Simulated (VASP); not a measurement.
## Energy of CsGeBr3 along an even scaling of the cell

System: CsGeBr3 (R3m, 5 atoms in the cell).
Method: Kohn-Sham DFT of a periodic cell, r2SCAN, VASP PAW PBE potentials, recommended, no spin polarisation (VASP 6.6.1).

The 6 runs differ only in the geometry, by an even scaling of the cell at fixed fractional positions. The structure derives from a Materials Project entry.

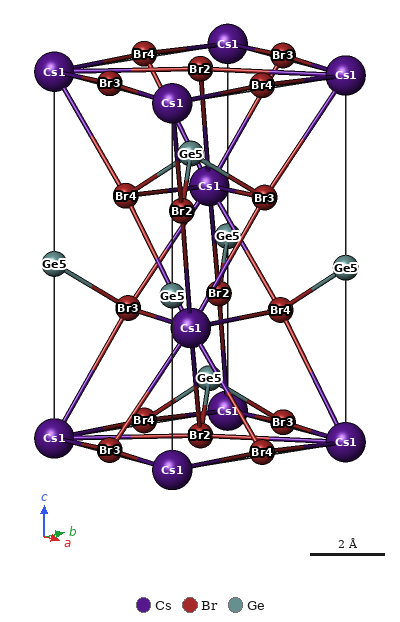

Figure 1. The structure of run 4 (ball-and-stick view of the cell 3 times as large as that of the calculation, set on its symmetry axes, seen slightly off an axis; atoms are numbered from 1 in the order of the input).

## INCAR of run 4
```
SYSTEM = CsGeBr3
PREC = Accurate ; ENCUT = 520
EDIFF = 1E-7 ; ISMEAR = -1
SIGMA = 0.05 ; LREAL = .FALSE.
LASPH = .TRUE. ; NELM = 60
ALGO = Normal ; ISIF = 2
LWAVE = .FALSE. ; LCHARG = .FALSE.
METAGGA = R2SCAN ; LMIXTAU = .TRUE.
```

## KPOINTS of run 4
```
Automatic mesh
0
G
  5 5 5
  0 0 0
```

## POSCAR of run 4
```
CsGeBr3
1.0
    3.9955702390      2.3068435530      3.3570553507
   -3.9955702390      2.3068435530      3.3570553507
    0.0000000000     -4.6136871060      3.3570553507
Cs Br Ge
1 3 1
Direct
    0.0013040400      0.0013040400      0.0013040400
    0.5054724600      0.0286681300      0.5054724600
    0.5054724600      0.5054724600      0.0286681300
    0.0286681300      0.5054724600      0.5054724600
    0.4770829100      0.4770829100      0.4770829100
```

Command:
```bash
cat potpaw_PBE.64/Cs_sv/POTCAR potpaw_PBE.64/Br/POTCAR potpaw_PBE.64/Ge_d/POTCAR > POTCAR
mpirun -np 1 vasp_std > vasp.out
```

Lattice vectors (Å) and fractional positions of run 4:
```
   3.995570    2.306844    3.357055
  -3.995570    2.306844    3.357055
   0.000000   -4.613687    3.357055
Cs  0.001304  0.001304  0.001304
Br  0.505472  0.028668  0.505472
Br  0.505472  0.505472  0.028668
Br  0.028668  0.505472  0.505472
Ge  0.477083  0.477083  0.477083
```

Run 5 has the same physical settings and fractional positions; its lattice vectors (Å) are:
```
   4.021516    2.321823    3.378855
  -4.021516    2.321823    3.378855
   0.000000   -4.643647    3.378855
```

## Results, with one run withheld

```tsv
run	volume per atom (Å³)	free energy per atom, from the lowest run given (meV)	pressure (GPa)	gap on the mesh (eV)
1	34.219	9.29	1.58	2.42
2	34.947	3.39	0.99	2.44
3	35.675	0.05	0.45	2.47
4	37.131	0.00	−0.45	2.52
5	37.859	?	?	?
6	38.587	7.35	−1.18	2.57
```

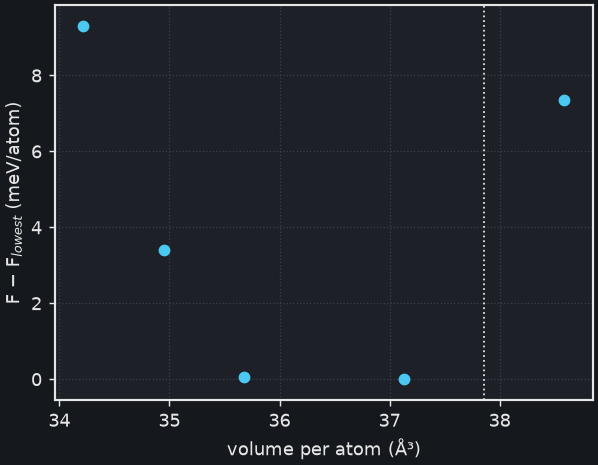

Figure 2. Free energy per atom of the runs given; the dotted line marks run 5.

Estimate the energy of run 5 from the others.

A cubic polynomial in V^(−2/3) (the Birch–Murnaghan form), fitted to the 5 runs given, misses them by under 0.01 meV per atom. With x = V^(−2/3) − 0.09163 Å⁻², it reads F = −0.76798 + 810.4 x + 6.9973e+05 x² + 1.6321e+06 x³ (meV per atom). At run 5 it gives 2.85 meV per atom, and the run itself gives 2.82. The slope of the fit gives a pressure −dF/dV of −0.82 GPa there, and the run prints −0.84 GPa. The fit has its minimum at 36.398 Å³ per atom, where V d²F/dV² gives 22.6 GPa. Cell shape and fractional positions are held, so this is the stiffness under even scaling; the relaxed bulk modulus wasn't computed. The gap on the mesh goes, without turning, from 2.42 eV in run 1 to 2.57 eV in run 6; run 5 has 2.54 eV. These are gaps of this functional on this mesh, which can miss the band edges; they aren't the measured gap.

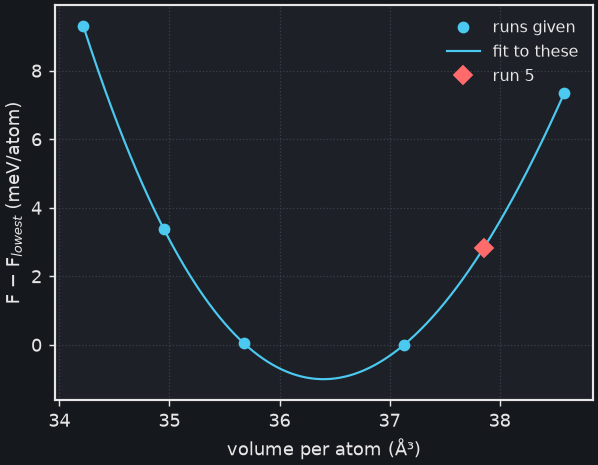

Figure 3. The fit and the withheld run.

## OSZICAR and lines of OUTCAR (run 5)
```
N       E                     dE             d eps       ncg     rms          rms(c)
DAV:   1     0.333367142782E+03    0.33337E+03   -0.20097E+04  1174   0.218E+03
DAV:   2    -0.310192644778E+02   -0.36439E+03   -0.35576E+03  1172   0.526E+02
DAV:   3    -0.901585368808E+02   -0.59139E+02   -0.58410E+02  1156   0.160E+02
DAV:   4    -0.929290165627E+02   -0.27705E+01   -0.27573E+01  1232   0.421E+01
DAV:   5    -0.929922539342E+02   -0.63237E-01   -0.63158E-01  1286   0.591E+00    0.471E+00
DAV:   6    -0.884173369404E+02    0.45749E+01   -0.16826E+00  1200   0.115E+01    0.358E+00
DAV:   7    -0.830762036440E+02    0.53411E+01   -0.17849E+00  1164   0.708E+00    0.127E+00
DAV:   8    -0.842463444399E+02   -0.11701E+01   -0.53706E-01  1280   0.422E+00    0.520E-01
DAV:   9    -0.853517688311E+02   -0.11054E+01   -0.66362E-01  1036   0.499E+00    0.668E-01
DAV:  10    -0.848120487517E+02    0.53972E+00   -0.42400E-01  1018   0.491E+00    0.324E-01
DAV:  11    -0.847758503145E+02    0.36198E-01   -0.18667E-02  1288   0.108E+00    0.159E-01
DAV:  12    -0.848437894606E+02   -0.67939E-01   -0.11972E-01   992   0.328E+00    0.206E-01
DAV:  13    -0.848706464367E+02   -0.26857E-01   -0.99329E-03  1020   0.883E-01    0.769E-02
DAV:  14    -0.848713650658E+02   -0.71863E-03   -0.29360E-03  1074   0.453E-01    0.379E-02
DAV:  15    -0.848706967182E+02    0.66835E-03   -0.31389E-04  1112   0.153E-01    0.268E-02
DAV:  16    -0.848717654191E+02   -0.10687E-02   -0.36925E-04  1056   0.159E-01    0.204E-02
DAV:  17    -0.848719259898E+02   -0.16057E-03   -0.45206E-05  1266   0.630E-02    0.103E-02
DAV:  18    -0.848719754440E+02   -0.49454E-04   -0.49615E-05  1024   0.648E-02    0.658E-03
DAV:  19    -0.848719827246E+02   -0.72807E-05   -0.31402E-06  1248   0.149E-02    0.399E-03
DAV:  20    -0.848719845604E+02   -0.18358E-05   -0.43857E-07  1084   0.556E-03    0.297E-03
DAV:  21    -0.848719862841E+02   -0.17237E-05   -0.13145E-06  1036   0.111E-02    0.185E-03
DAV:  22    -0.848719868076E+02   -0.52352E-06   -0.20247E-07   770   0.405E-03    0.150E-03
DAV:  23    -0.848719868220E+02   -0.14354E-07   -0.56014E-08   670   0.255E-03
   1 F= -.84871987E+02 E0= -.84871987E+02  d E =-.664945E-10
[... from OUTCAR:]
  free energy    TOTEN  =       -84.87198682 eV
  energy without entropy =      -84.87198682  energy(sigma->0) =      -84.87198682
 E-fermi :   1.2826     XC(G=0):  -8.1539     alpha+bet : -6.7118
  free  energy   TOTEN  =       -84.8719868220 eV
  energy  without entropy=      -84.8719868219  energy(sigma->0) =      -84.87198682
```

Cost: 6 timed runs behind this (r2SCAN equation of state; inputs of 5 atoms) needed 4.2 to 5.4 min of wall time each (median 4.4 min), on one MPI rank of Intel Xeon Platinum 8488C (Sapphire Rapids). The hosts were shared with other jobs, which can slow a run.
